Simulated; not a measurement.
## Electronic structure of Ba₆Ti₆TeO₁₇ (cell with a defect) in real space

Input file:

```
crystal:
  lattice:
    - [3.9499157002, 0.0, -5.6773130363]
    - [-3.9499157002, 0.0, -5.6773130363]
    - [0.0, 8.4853545153, -2.8386565182]
  atoms:
    - { symbol: Ba, position: [0.331517391, 0.331517391, 0.6666666667] }
    - { symbol: Ba, position: [0.1648507243, 0.1648507243, 0.3333333333] }
    - { symbol: Ba, position: [0.9981840577, 0.9981840577, 1.0] }
    - { symbol: Ba, position: [0.831517391, 0.831517391, 0.6666666667] }
    - { symbol: Ba, position: [0.6648507243, 0.6648507243, 0.3333333333] }
    - { symbol: Ba, position: [0.4981840577, 0.4981840577, 0.0] }
    - { symbol: Ti, position: [0.8250937915, 0.3250937915, 0.6666666667] }
    - { symbol: Ti, position: [0.6584271249, 0.1584271249, 0.3333333333] }
    - { symbol: Ti, position: [0.4917604582, 0.9917604582, 1.0] }
    - { symbol: Ti, position: [0.3250937915, 0.8250937915, 0.6666666667] }
    - { symbol: Ti, position: [0.1584271249, 0.6584271249, 0.3333333333] }
    - { symbol: Ti, position: [0.9917604582, 0.4917604582, 1.0] }
    - { symbol: Te, position: [0.6744531072, 0.1744531072, 0.8303859628] }
    - { symbol: O, position: [0.5077864405, 0.0077864405, 0.4970526295] }
    - { symbol: O, position: [0.3411197739, 0.8411197739, 0.1637192962] }
    - { symbol: O, position: [0.1744531072, 0.6744531072, 0.8303859628] }
    - { symbol: O, position: [0.0077864405, 0.5077864405, 0.4970526295] }
    - { symbol: O, position: [0.8411197739, 0.3411197739, 0.1637192962] }
    - { symbol: O, position: [0.7563127553, 0.2563127553, 0.5029473705] }
    - { symbol: O, position: [0.5896460886, 0.0896460886, 0.1696140372] }
    - { symbol: O, position: [0.4229794219, 0.9229794219, 0.8362807038] }
    - { symbol: O, position: [0.2563127553, 0.7563127553, 0.5029473705] }
    - { symbol: O, position: [0.0896460886, 0.5896460886, 0.1696140372] }
    - { symbol: O, position: [0.9229794219, 0.4229794219, 0.8362807038] }
    - { symbol: O, position: [0.5893396217, 0.5893396217, 0.6666666667] }
    - { symbol: O, position: [0.422672955, 0.422672955, 0.3333333333] }
    - { symbol: O, position: [0.2560062883, 0.2560062883, 1.0] }
    - { symbol: O, position: [0.0893396217, 0.0893396217, 0.6666666667] }
    - { symbol: O, position: [0.922672955, 0.922672955, 0.3333333333] }
    - { symbol: O, position: [0.7560062883, 0.7560062883, 1.0] }
  host:
    lattice:
      - [3.9499157002, 0.0, 0.0]
      - [0.0, 2.8284515051, 2.8386565182]
      - [0.0, -2.8284515051, 2.8386565182]
    atoms:
      - { symbol: Ba, position: [0.0, 0.0036318847, 0.0036318847] }
      - { symbol: Ti, position: [0.5, 0.5164790836, 0.5164790836] }
      - { symbol: O, position: [0.5, 0.9814797485, 0.49032186] }
      - { symbol: O, position: [0.5, 0.49032186, 0.9814797485] }
      - { symbol: O, position: [0.0, 0.4879874233, 0.4879874233] }
basis:
  ecutwfc: 420
  xc_grid: 2
kpoints:
  mp_grid: { grid: [2, 2, 2], shift: [0.5, 0.5, 0.5] }
hamiltonian:
  xc: pbesol
scf:
  occupations: { method: gaussian, width: 0.02 }
output:
  forces: true
  stress: false
  eigenvalues: true
  charged_corrections: { defect_position: [0.67445311, 0.17445311, 0.83038596] }
  write_density: true
  write_potential: true
  elf: true
  volumetric_format: npy
relax:
  adjacent_minimum: "off"
  f_tol: 0.03
  max_steps: 40
```

Launched as:

```sh
dft run input.yaml --threads 8 --pin off --max-ram 16384MiB --backend cpu --events-out ev --progress --plain --runs-dir out
```

The fields are those of the run's last geometry, not of the input's.

Computed without spin polarisation.

Theory: DFT PBEsol, scalar-relativistic, plane waves, PAW.

The density is the valence pseudo-density of a PAW calculation; it isn't the true density close to the nuclei.

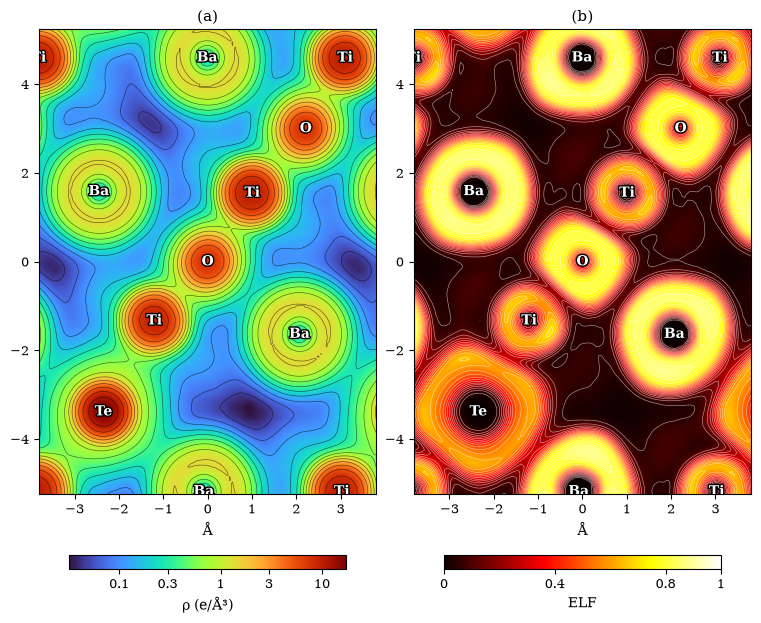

Figure 1. (a) valence charge density (pseudo); (b) electron localisation function on the (101) plane of the calculation cell.

> Read the bonding off the picture.

The section cuts through Ba, Ti, Te and O sites.
Ti–O (1.81 Å): ρ at the midpoint is about 1 e/Å³; the ELF peaks at about 0.80 in the valence shell of O, 0.5 Å from its nucleus, and drops to about 0.20 between the two atoms: no shared electron pair shows on this line.
Ti–Te (2.37 Å): the density is about 0.64 e/Å³ at the midpoint; the ELF is about 0.50 at the midpoint.
Ba–O (2.64 Å): ρ is about 0.29 e/Å³ halfway, with its minimum of 0.25 e/Å³ about 1.5 Å from Ba; the ELF is about 0.20 at the midpoint (a largely ionic contact).
Ba–Te (2.90 Å): ρ is about 0.34 e/Å³ halfway; the ELF is about 0.30 at the midpoint; no localised pair shows between them.
Ti–O (1.85 Å): ρ is about 0.92 e/Å³ halfway; the ELF peaks at about 0.80 in the valence shell of O, 0.6 Å from its nucleus, and drops to about 0.20 between the two atoms (no localised pair shows between them).
Between the atoms the lowest density in this plane is 0.03 e/Å³.
The features right at Ba and Ti lie inside the PAW spheres, where the map follows smoothed inner orbitals and isn't to be read closely.

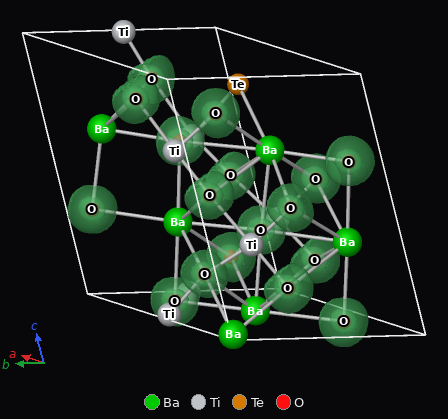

Figure 2. Isosurface of the electron localisation function at 0.75 (green), seen at an oblique angle. Only the valence region is drawn (cores and ρ < 0.01 e/Å³ removed). Sticks mark near contacts.

> What do the ELF domains correspond to?

The surface consists of 17 regions wrapped around O (the valence shell of each), counted in one cell of 30 atoms. Any copies at cell faces, edges or corners count once.


Ti–O (1.79 Å): the ELF peaks at about 0.80 in the valence shell of O, 0.5 Å from its nucleus, and is about 0.25 at the midpoint: no localised pair shows between them.

> Does the calculation make it a metal, or give it a gap?

It is gapped, with a Kohn–Sham gap of 1.1 eV at the computed k-points, an upper bound to the gap of this method.

Timing: the PBEsol relaxation behind this (30 atoms in its input) took 40 s of wall time on 8 threads of Arm Neoverse V2, with a peak memory of 1.2 GiB. The machine was shared with other jobs. The program was a development build.
